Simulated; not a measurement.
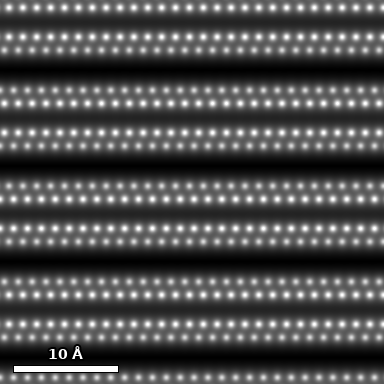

Map of the projected electrostatic potential of a crystal. Computed as the sum of neutral-atom potentials (tabulated electron scattering factors, B = 0.8 Å²) projected along the beam and smoothed by 0.25 Å; brighter is more positive. The display is stretched by a gamma of 0.6; percentages refer to the linear signal.

Measure the repeat of the pattern.

Answer. The pattern repeats on an oblique net of 1.3 × 9.2 Å with an angle of 93°.

Which plane group does this projection have?

Answer. p1: translations alone.

How many columns does the smallest repeating cell hold, and how many levels of brightness?

Answer. 4 columns in the primitive cell of 12.4 Å², with 2 levels of brightness (about 100, 75 % of the brightest, counted from the darkest point).

The crystal is InSe (R3m, No. 160) seen along [310]. Structure used: coordinates from a relaxation with DFT PBE, scalar-relativistic, plane waves, PAW.

Timing: the PBE cell relaxation behind this (4 atoms in its input) took 66 s on 8 threads (processor not recorded). The command was `dft run input.yaml --threads 8 --pin off --max-ram 12288MiB --backend cpu --events-out ev --progress --plain --runs-dir out`. The program was a development build.
